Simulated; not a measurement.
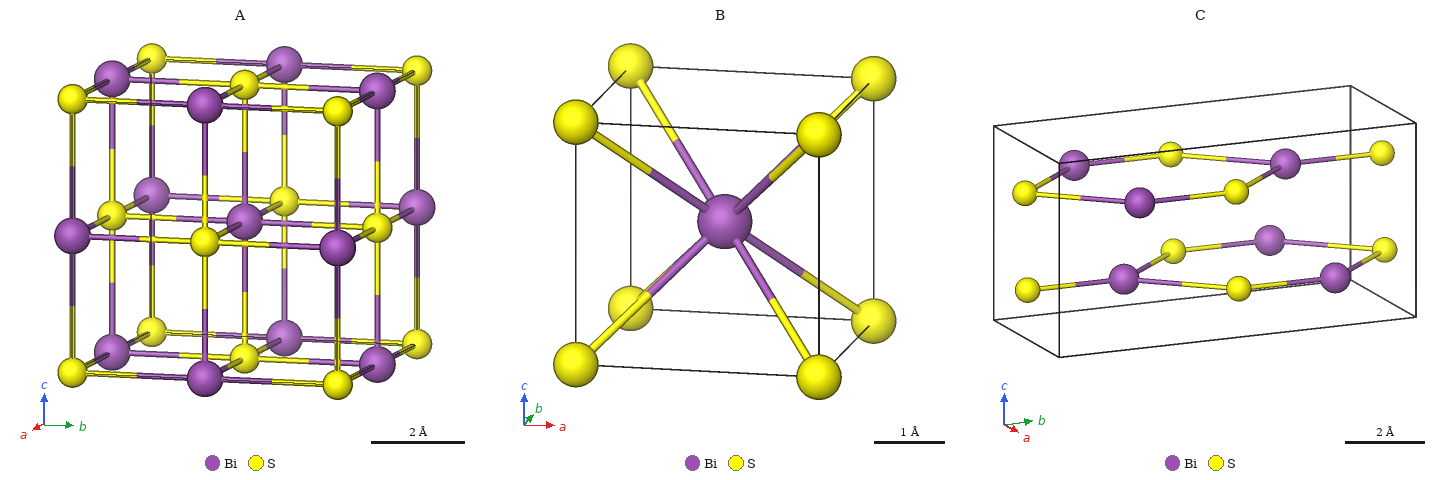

Three structures of BiS, each relaxed to rest (conventional cells in solid outline, small ones repeated, each panel with its own scale). Method: DFT PBE, scalar-relativistic, plane waves, PAW, without spin polarisation.

Name the structure in each panel.

A: rock salt (NaCl type), Fm-3m; B: caesium chloride (CsCl, B2) type, Pm-3m; C: 8 atoms a cell on a base-centred orthorhombic lattice, Cmcm.

Rank them by energy, lowest first.

A, then B (+96 meV/atom) and C (+133 meV/atom), energies at zero smearing.

Collect the results in a table.

| panel | structure | E − E(lowest) (meV/atom) | volume (Å³/atom) | gap (eV) |
| --- | --- | --- | --- | --- |
| A | Fm-3m | 0 | 26.4 | metal |
| B | Pm-3m | 96 | 23.0 | metal |
| C | Cmcm | 133 | 26.5 | metal |

Some of these may be structure types tried for this composition rather than known phases, and the most stable form need not be among them. Gaps are taken on the k-mesh, the band path or extra points of each run.

Wall times: PBE single point (2 atoms), 19 s; PBE cell relaxation (2 runs, 2 to 4 atoms), 8 s to 16 min each. They ran on one thread of Arm Neoverse V2 or Intel Xeon Platinum 8259CL (Skylake/Cascade Lake), where recorded. The times give a sense of scale, and aren't a controlled comparison. Some hosts were shared, and the program was a development build.
